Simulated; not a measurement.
# Field-gradient calculation, with input and output: Ti5Ge3 (part 1 of 2)

The run: field-gradient calculation of Ti5Ge3 (16 atoms in the cell). Method and program: DFT, PBE, plane waves, PAW, Ueff = -5 eV on Ti d, no spin polarisation.

The structure derives from an entry of the Crystallography Open Database. Some settings of this run were made unusual or wrong on purpose. Figures and captions count atoms from 1; the log counts them from 0 in places.

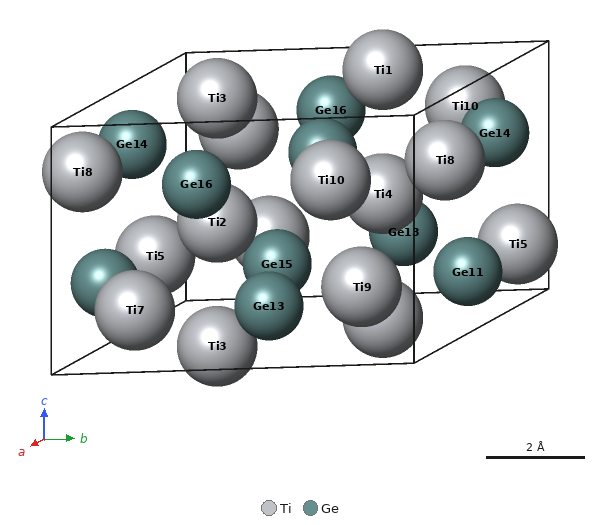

The input geometry (spheres-only view of the cell of the calculation, seen slightly off an axis; atoms are numbered from 1 in the order of the input).

## Input
```yaml
crystal:
  lattice:
    - [7.5369984982, 0.0, 0.0]
    - [-3.7684992491, 6.5272321677, 0.0]
    - [0.0, 0.0, 5.223]
  atoms:
    - { symbol: Ti, position: [0.3333333333, 0.6666666667, 0.0] }
    - { symbol: Ti, position: [0.6666666667, 0.3333333333, 0.5] }
    - { symbol: Ti, position: [0.6666666667, 0.3333333333, 0.0] }
    - { symbol: Ti, position: [0.3333333333, 0.6666666667, 0.5] }
    - { symbol: Ti, position: [0.23, 0.0, 0.25] }
    - { symbol: Ti, position: [0.23, 0.23, 0.75] }
    - { symbol: Ti, position: [0.0, 0.23, 0.25] }
    - { symbol: Ti, position: [0.77, 0.0, 0.75] }
    - { symbol: Ti, position: [0.77, 0.77, 0.25] }
    - { symbol: Ti, position: [0.0, 0.77, 0.75] }
    - { symbol: Ge, position: [0.6, 0.0, 0.25] }
    - { symbol: Ge, position: [0.6, 0.6, 0.75] }
    - { symbol: Ge, position: [0.0, 0.6, 0.25] }
    - { symbol: Ge, position: [0.4, 0.0, 0.75] }
    - { symbol: Ge, position: [0.4, 0.4, 0.25] }
    - { symbol: Ge, position: [0.0, 0.4, 0.75] }
kpoints:
  mp_grid: { grid: [6, 6, 7] }
scf:
  occupations: { method: fermi_dirac, width: 0.05 }
  max_iter: 50
hamiltonian:
  xc: pbe
  pseudopotentials: { kind: paw, frozen_core: stored }
  hubbard: { sites: [{ species: Ti, l: d, u_eff: -5.0 }] }
output:
  forces: true
  stress: true
  populations: true
  efg: { quadrupole_moments_barn: { Ti: 0.247, Ge: -0.196 } }
```

Launched with:
```bash
dft run input.yaml --threads 4 --pin off --max-ram 8192MiB --backend cpu --events-out ev --progress --plain --runs-dir out
```

## Output
```
Ti: projections on atomic orbitals take those of the free atom [Ne] 3s2 3p6 3d2 4s2, of charge +0.00 (hamiltonian.pseudopotentials.projection_atoms); the dataset's partial waves leave at most 4.1e-7 of an orbital's norm unspanned inside its sphere
Ge: projections on atomic orbitals take those of the free atom [Ar] 3d10 4s2 4p2, of charge +0.00 (hamiltonian.pseudopotentials.projection_atoms); the dataset's partial waves leave at most 1.2e-6 of an orbital's norm unspanned inside its sphere
Engine: dft, x86_64-unknown-linux-gnu
Pseudopotentials: kind: paw
Pseudopotential: Ti, paw, valence charge 12, recommended cutoff 420 eV (normal), Ti.paw
Pseudopotential: Ge, paw, valence charge 14, recommended cutoff 420 eV (normal), Ge.paw
Functional definition: PBE
  parameter kappa = 0.804
  parameter beta = 0.06672455060314922
  exchange = pbe_x(kappa = kappa, mu = beta*pi^2/3)
  correlation = pbe_c(beta = beta)
Crystal: 16 atoms, lattice volume = 256.949 Å³
Basis set: ecut = 420 eV, 5081 PW (Γ), exchange–correlation on 108×108×72 points (8 copies of the dense FFT grid, shifted against one another)
Bands: 123, of which v1, the nominal top of the filled ones, is band 102 counted from 1 (101 counted from 0)
Symmetry: 24 space group operations
Space group: P63/mcm (ITA 193), of the structure as read, at distance tolerance 6.4e-5 Å
k-points: 28 of 252
Non-local potential: Ti, projectors of the file, l = 0: 3, l = 1: 2, l = 2: 3, l = 3: 1
Non-local potential: Ge, projectors of the file, l = 0: 2, l = 1: 2, l = 2: 3, l = 3: 1
PAW form: soft (Blöchl's): semilocal exchange-correlation on the pseudo side does not see the compensation charge
PAW one-centre angular grid: Ti, 590 points (default); XC on 64 Gauss nodes
PAW one-centre angular grid: Ge, 590 points (default); XC on 64 Gauss nodes
Initial density: superposition of atomic densities (chi_scale 0.1, normalization cell, long waves of neutral atoms under a Hubbard term (reshape's long-wave potential 0.05 eV rms, cloud 2.80 Å wide))
Initial wavefunctions: pseudopotential atomic-orbital guess
Functional: x = pbe(κ = 0.804, μ = 0.2195149727645171), c = pbe(β = 0.06672455060314922)
SCF iter   1: F=—  HF=-50839.623762 eV  |F-HF|=—  |Δ(HF+E_count)|=         —  Δρ=6.80e-2  dr2=2.45e1  ethr=3.10e-3  ⟨swp⟩=5.0  Hψ=12703  notcnv=0  defer=3
preconditioner: auto → Kerker (q_TF=auto, 2.625 Å⁻¹)  [metal: Δε(μ)=0.010 eV  Ē_g=12.292 eV  σ=0.050 eV  W_gap=0.05  n_scr=82 (ndim 8)  ℏωp=25.8 eV  f_vac=0.000  D(μ)=15.21/eV (n_scr^D=148)]
SCF iter   2: F=—  HF=-50832.607342 eV  |F-HF|=—  |Δ(HF+E_count)|=    7.02e0  Δρ=6.34e-2  dr2=3.03e1  ethr=3.10e-3  ⟨swp⟩=3.2  Hψ=6880  notcnv=0  defer=108
SCF iter   3: F=—  HF=-50831.881290 eV  |F-HF|=—  |Δ(HF+E_count)|=   7.26e-1  Δρ=5.40e-2  dr2=1.87e1  ethr=3.10e-3  ⟨swp⟩=3.0  Hψ=6482  notcnv=0  defer=117
SCF iter   4: F=—  HF=-50830.349647 eV  |F-HF|=—  |Δ(HF+E_count)|=    1.53e0  Δρ=1.86e-2  dr2=1.74e0  ethr=3.10e-3  ⟨swp⟩=3.0  Hψ=4716  notcnv=0  defer=117
SCF iter   5: F=—  HF=-50830.033533 eV  |F-HF|=—  |Δ(HF+E_count)|=   3.16e-1  Δρ=5.61e-3  dr2=8.98e-2  ethr=8.54e-4  ⟨swp⟩=2.3  Hψ=4787  notcnv=0  defer=105
SCF iter   6: F=—  HF=-50829.997307 eV  |F-HF|=—  |Δ(HF+E_count)|=   3.62e-2  Δρ=2.35e-3  dr2=2.09e-2  ethr=4.40e-5  ⟨swp⟩=2.1  Hψ=4618  notcnv=0  defer=101
SCF iter   7: F=—  HF=-50829.992626 eV  |F-HF|=—  |Δ(HF+E_count)|=   4.68e-3  Δρ=6.78e-4  dr2=1.84e-3  ethr=1.02e-5  ⟨swp⟩=2.0  Hψ=4721  notcnv=0  defer=101
SCF iter   8: F=—  HF=-50829.992026 eV  |F-HF|=—  |Δ(HF+E_count)|=   5.99e-4  Δρ=2.90e-4  dr2=2.68e-4  ethr=9.04e-7  ⟨swp⟩=2.0  Hψ=4605  notcnv=0  defer=101
SCF iter   9: F=—  HF=-50829.991968 eV  |F-HF|=—  |Δ(HF+E_count)|=   5.86e-5  Δρ=1.65e-4  dr2=9.29e-5  ethr=1.31e-7  ⟨swp⟩=2.0  Hψ=4264  notcnv=0  defer=101
SCF iter  10: F=—  HF=-50829.991870 eV  |F-HF|=—  |Δ(HF+E_count)|=   9.78e-5  Δρ=7.63e-5  dr2=2.91e-5  ethr=4.55e-8  ⟨swp⟩=2.0  Hψ=4009  notcnv=0  defer=101
SCF iter  11: F=—  HF=-50829.991867 eV  |F-HF|=—  |Δ(HF+E_count)|=   3.29e-6  Δρ=1.66e-5  dr2=1.15e-6  ethr=1.43e-8  ⟨swp⟩=2.0  Hψ=3783  notcnv=0  defer=101
SCF iter  12: F=—  HF=-50829.991867 eV  |F-HF|=—  |Δ(HF+E_count)|=   2.02e-7  Δρ=8.84e-6  dr2=1.44e-7  ethr=5.64e-10  ⟨swp⟩=2.0  Hψ=5112  notcnv=0  defer=101
SCF iter  13: F=—  HF=-50829.991866 eV  |F-HF|=—  |Δ(HF+E_count)|=   4.92e-8  Δρ=8.49e-6  dr2=6.27e-7  ethr=4.90e-11  ⟨swp⟩=10.7  Hψ=12030  notcnv=0  recentre
SCF iter  14: F=-50829.991866 eV  HF=-50829.991866 eV  |F-HF|=3.50e-8  |Δ(HF+E_count)|=   2.86e-8  Δρ=2.97e-6  dr2=3.84e-8  ethr=4.90e-11  ⟨swp⟩=2.0  Hψ=10164  notcnv=0
SCF 1 converged in 14 iterations: F = -50829.991866 eV  dr2 = 3.84e-8
  greatest PAW one-centre occupation: 0.999 electrons in one spin orbital (limit 2), on the Ti atom at site 9 (counted from 0), in its partial waves of l = 0
```

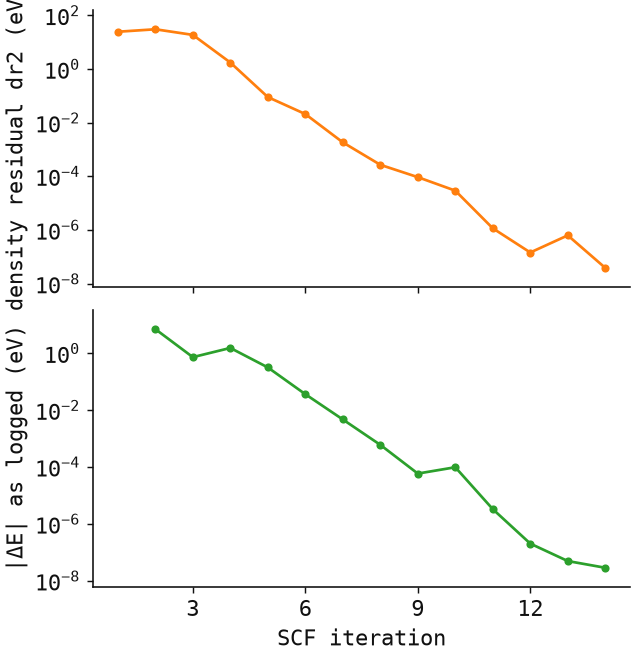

Convergence of the self-consistent field: density residual dr2 and size of the energy change against the SCF iteration. The residual comes down, with one marked jump up, by a factor of about 4, at step 13.

```
SCF converged after 14 iterations
Free energy (F): -50829.991866 eV
Harris-Foulkes:  -50829.991866 eV  (|F-HF|=3.50e-8)
Internal energy: -50829.838114 eV  (E = F + TS)
E sigma→0 (E₀):  -50829.914990 eV
Entropy (-TS):   -0.153753 eV (-9.610 meV/atom)
Fermi energy:    13.524442 eV
--- Per-component energies (eV) ---
  E_band       = -1913.762072
  E_kinetic    = 3417.686390
  E_local      = -20384.732389  (includes V_loc(G=0)·N_el)
  E_nonlocal   = 2607.572449
  E_hartree    = 8851.367013
  E_xc         = -1438.779941
  E_vxc        = -1622.202073  (∫ρ·V_xc dr)
  E_hubbard    = -53.445688  (on-site DFT+U / exact-exchange correction)
  E_vhub       = -28.751969  (the Hubbard potential's part of the band-sum identity)
  E_paw        = -22607.537542  (= ΣΔE_a)
  E_vpaw       = -3606.066976  (= ΣTr[D̂ρ^β])
  E_aug_tail   = 0.002887  (compensation charges beyond the density's cutoff)
  E_ewald      = -21221.971294
  E_smearing   = -0.153753  (= −TS)
  E_closure    = -0.000000  (closes the sum)
  Σ components = -50829.991866   (vs F -50829.991866, Δ=0.00e0)
--- Forces (eV/Å), atoms counted from 1 ---
  atom   1  Ti    -0.00000000     0.00000000    -0.00000000
  atom   2  Ti     0.00000000    -0.00000000     0.00000000
  atom   3  Ti    -0.00000000    -0.00000000    -0.00000000
  atom   4  Ti    -0.00000000     0.00000000     0.00000000
  atom   5  Ti     0.89331550    -0.00000000     0.00000000
  atom   6  Ti     0.44665775     0.77363392     0.00000000
  atom   7  Ti    -0.44665775     0.77363392     0.00000000
  atom   8  Ti    -0.89331550     0.00000000     0.00000000
  atom   9  Ti    -0.44665775    -0.77363392     0.00000000
  atom  10  Ti     0.44665775    -0.77363392     0.00000000
  atom  11  Ge     0.27988964     0.00000000     0.00000000
  atom  12  Ge     0.13994482     0.24239154     0.00000000
  atom  13  Ge    -0.13994482     0.24239154     0.00000000
  atom  14  Ge    -0.27988964     0.00000000     0.00000000
  atom  15  Ge    -0.13994482    -0.24239154     0.00000000
  atom  16  Ge     0.13994482    -0.24239154     0.00000000
  max |Σ_I F_I| component: 2.22e-16 eV/Å
--- Stress (GPa, compression-positive) ---
       -2.389235       0.000000       0.000000
        0.000000      -2.389235       0.000000
        0.000000       0.000000      -4.652504
  P = ⅓ Tr σ = -3.1437 GPa (-31.437 kbar)
--- PAW observables at the nuclei: V_zz in 10²¹ V/m², potentials from the cell's mean, atoms counted from 1 ---
  atom   1  Ti V_zz =    -1.016449   η = 0.0000   by run symmetry: allowed   C_q = -6.0707 MHz
            electrostatic potential = -2533.177828 V   contact ρ = none
  atom   2  Ti V_zz =    -1.016449   η = 0.0000   by run symmetry: allowed   C_q = -6.0707 MHz
            electrostatic potential = -2533.177828 V   contact ρ = none
  atom   3  Ti V_zz =    -1.016449   η = 0.0000   by run symmetry: allowed   C_q = -6.0707 MHz
            electrostatic potential = -2533.177828 V   contact ρ = none
  atom   4  Ti V_zz =    -1.016449   η = 0.0000   by run symmetry: allowed   C_q = -6.0707 MHz
            electrostatic potential = -2533.177828 V   contact ρ = none
  atom   5  Ti V_zz =    -2.231159   η = 0.2787   by run symmetry: allowed   C_q = -13.3254 MHz
            electrostatic potential = -2532.562460 V   contact ρ = none
  atom   6  Ti V_zz =    -2.231159   η = 0.2787   by run symmetry: allowed   C_q = -13.3254 MHz
            electrostatic potential = -2532.562460 V   contact ρ = none
  atom   7  Ti V_zz =    -2.231159   η = 0.2787   by run symmetry: allowed   C_q = -13.3254 MHz
            electrostatic potential = -2532.562460 V   contact ρ = none
  atom   8  Ti V_zz =    -2.231159   η = 0.2787   by run symmetry: allowed   C_q = -13.3254 MHz
            electrostatic potential = -2532.562460 V   contact ρ = none
  atom   9  Ti V_zz =    -2.231159   η = 0.2787   by run symmetry: allowed   C_q = -13.3254 MHz
            electrostatic potential = -2532.562460 V   contact ρ = none
  atom  10  Ti V_zz =    -2.231159   η = 0.2787   by run symmetry: allowed   C_q = -13.3254 MHz
            electrostatic potential = -2532.562460 V   contact ρ = none
  atom  11  Ge V_zz =    +8.926295   η = 0.9797   by run symmetry: allowed   C_q = -42.3040 MHz
            electrostatic potential = -4326.991473 V   contact ρ = none
  atom  12  Ge V_zz =    +8.926295   η = 0.9797   by run symmetry: allowed   C_q = -42.3040 MHz
            electrostatic potential = -4326.991473 V   contact ρ = none
  atom  13  Ge V_zz =    +8.926295   η = 0.9797   by run symmetry: allowed   C_q = -42.3040 MHz
            electrostatic potential = -4326.991473 V   contact ρ = none
  atom  14  Ge V_zz =    +8.926295   η = 0.9797   by run symmetry: allowed   C_q = -42.3040 MHz
            electrostatic potential = -4326.991473 V   contact ρ = none
  atom  15  Ge V_zz =    +8.926295   η = 0.9797   by run symmetry: allowed   C_q = -42.3040 MHz
            electrostatic potential = -4326.991473 V   contact ρ = none
  atom  16  Ge V_zz =    +8.926295   η = 0.9797   by run symmetry: allowed   C_q = -42.3040 MHz
            electrostatic potential = -4326.991473 V   contact ρ = none
--- Band table (eV; the first three rows and the last of 28) ---
```

The run behind this (16 atoms in its input) took 28 s on 4 threads of Intel Xeon Platinum 8488C (Sapphire Rapids), with a peak memory of 1.8 GiB. The host was shared, so the time is rough. The program was a development build.
